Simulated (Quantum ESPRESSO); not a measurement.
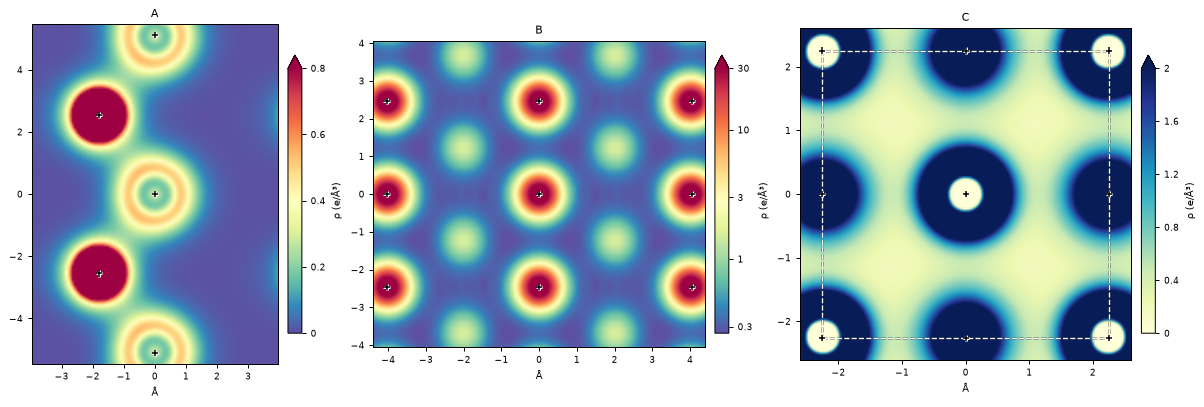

The valence charge density (pseudo) of 3 systems, each on a plane through atoms (crosses mark nuclei in the plane).

These are results of Quantum ESPRESSO, Kohn-Sham DFT of a periodic cell, PBEsol, GBRV 1.5 PBEsol, not measurements.

System 1: Co, the (11̄0) plane of the conventional cell. Space group P6₃/mmc; a cell that goes back to a database of computed crystals (as listed there, or changed since), not necessarily the ambient phase; computed pressure about −6 GPa in this cell; spin-polarised.

```
Co
1.0
     2.47056    0.00000    0.00000
    -1.23528    2.13957    0.00000
     0.00000    0.00000    8.08823
Co
4
Direct
  0.66667 0.33333 0.75000
  0.00000 0.00000 0.50000
  0.33333 0.66667 0.25000
  0.00000 0.00000 0.00000
```

System 2: HfN, the (100) plane of the conventional cell. Space group Fm-3m; computed pressure about −3 GPa in this cell.

```
CELL_PARAMETERS angstrom
4.51200 0.00000 0.00000
0.00000 4.51200 0.00000
0.00000 0.00000 4.51200
ATOMIC_POSITIONS crystal
Hf 0.00000 0.00000 0.00000
Hf 0.50000 0.50000 0.00000
Hf 0.50000 0.00000 0.50000
Hf 0.00000 0.50000 0.50000
N 0.50000 0.00000 0.00000
N 0.00000 0.50000 0.00000
N 0.00000 0.00000 0.50000
N 0.50000 0.50000 0.50000
```

System 3: SnTe, the (110) plane of the conventional cell. Space group F-43m; a cell that goes back to a database of computed crystals (as listed there, or changed since), not necessarily the ambient phase.

```
Te Sn
1.0
     7.22229    0.00000    0.00000
     0.00000    0.00000   -7.22229
     0.00000    7.22229    0.00000
Te Sn
4 4
Direct
  0.25000 0.75000 0.25000
  0.75000 0.75000 0.75000
  0.75000 0.25000 0.25000
  0.25000 0.25000 0.75000
  0.50000 0.50000 0.00000
  0.00000 0.50000 0.50000
  0.00000 0.00000 0.00000
  0.50000 0.00000 0.50000
```

> Match each panel to its system.

Panel A is system 3, SnTe: the plane holds Te and Sn. Sn–Te (3.13 Å): ρ at the midpoint is about 0.24 e/Å³. Panel B is system 1, Co: the plane holds Co. Co–Co (2.47 Å): the density is about 0.35 e/Å³ at the midpoint. Panel C is system 2, HfN: the plane holds Hf and N. Hf–N (2.26 Å): ρ is about 0.47 e/Å³ halfway.

Cost: 3 timed runs behind this (PBEsol single point; inputs of 2 to 4 atoms) took 9.6 s to 2.4 min of wall time each, on 2 MPI ranks of Arm Neoverse V1 or Arm Neoverse V2. The hosts were shared with other jobs, which can slow a run. Quantum ESPRESSO was version 7.5.
